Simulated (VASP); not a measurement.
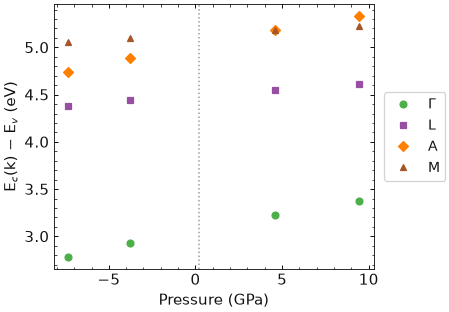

Lowest conduction level at each named k point, counted from the valence-band top at Γ. One run is left out (dotted line).

System: AlGaN$_{2}$, space group P3m1, 4 atoms in the cell. The cell is scaled at fixed shape and fractional positions. At 10.68 Å³/atom, a = 3.122 Å, c = 5.059 Å (hexagonal axes). Level of theory: LDA, VASP PAW LDA potentials, release 64 (Ga_d, Al, N), no spin polarisation, no spin-orbit coupling, 8×8×4 k mesh, 520 eV cutoff, Gaussian smearing of 0.02 eV; code VASP 6.6.1.

| pressure | Γ (eV) | L (eV) | A (eV) | M (eV) | volume (Å³/atom) |
| --- | --- | --- | --- | --- | --- |
| −7.3 GPa | 2.78 | 4.38 | 4.74 | 5.06 | 11.11 |
| −3.8 GPa | 2.92 | 4.44 | 4.88 | 5.10 | 10.89 |
| 4.6 GPa | 3.22 | 4.55 | 5.18 | 5.19 | 10.46 |
| 9.5 GPa | 3.38 | 4.61 | 5.33 | 5.22 | 10.25 |

What does the missing run, at 0.2 GPa, give?

Fits through the other points give 3.06 eV at Γ, 4.49 eV at L, 5.02 eV at A and 5.14 eV at M (straight lines). The run itself gives 3.07, 4.50, 5.03 and 5.15 eV, within 0.01 eV of the estimates.

LDA, GGA and most meta-GGA functionals understate gaps. The cell comes from a database of computed structures, and whether it is the stable form of this composition wasn't checked. The mesh misses K and H, where a smaller gap can lie.

Cost: 4 timed runs behind this (LDA equation of state; inputs of 4 atoms) took 9.8 to 10 s of wall time each, on 2 MPI ranks of Intel Xeon Platinum 8259CL (Skylake/Cascade Lake). Launch command: `mpirun -np 2 vasp_std > vasp.out`. The hosts were shared with other jobs, which can slow a run.
